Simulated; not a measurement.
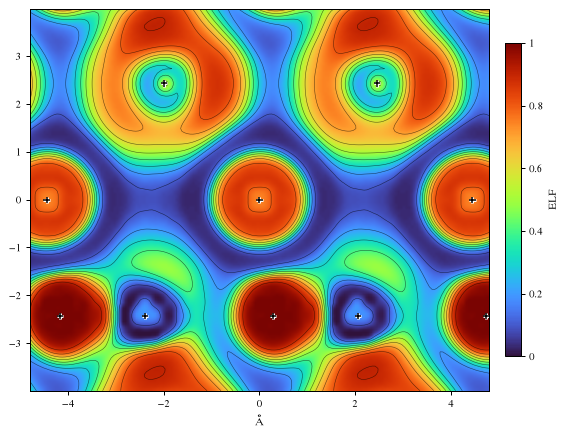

The ELF on a plane through atoms (crosses mark nuclei in the plane).

Theory: DFT, PBEsol, PAW with the program's default frozen-core files, scalar-relativistic; relaxation of cell and atoms.

Candidates:
A. LaI, a = 3.81 Å, b = 3.81 Å, c = 9.32 Å, α = 90.00°, β = 90.00°, γ = 120.00°. Space group P6₃/mmc; computed pressure about 4 GPa in this cell.
B. CaAlSiH, a = 4.21 Å, b = 4.21 Å, c = 4.45 Å, α = 90.00°, β = 90.00°, γ = 120.00°. Space group P3m1; a structure from a database of computed crystals, not necessarily the ambient phase; changed on purpose from its base cell (in-plane strain +0.02, out-of-plane length and atoms relaxed by PAW); computed pressure about −2 GPa in this cell.

Which system is this?

Answer. Candidate B: CaAlSiH on the (110) plane of the conventional cell, which holds Ca, Al, Si and H. Al–H (1.78 Å): the ELF climbs to about 1 towards the hydrogen. Ca–H (2.44 Å): the ELF climbs to about 1 towards the hydrogen.

Of two timed runs behind this (PBEsol relaxation; inputs of 4 atoms), the shorter took 31 s of wall time and the longer 85 s, on one thread of Intel Xeon Platinum 8375C (Ice Lake) or Intel Xeon Platinum 8488C (Sapphire Rapids). The hosts were shared, so the times are rough. The program was a development build.
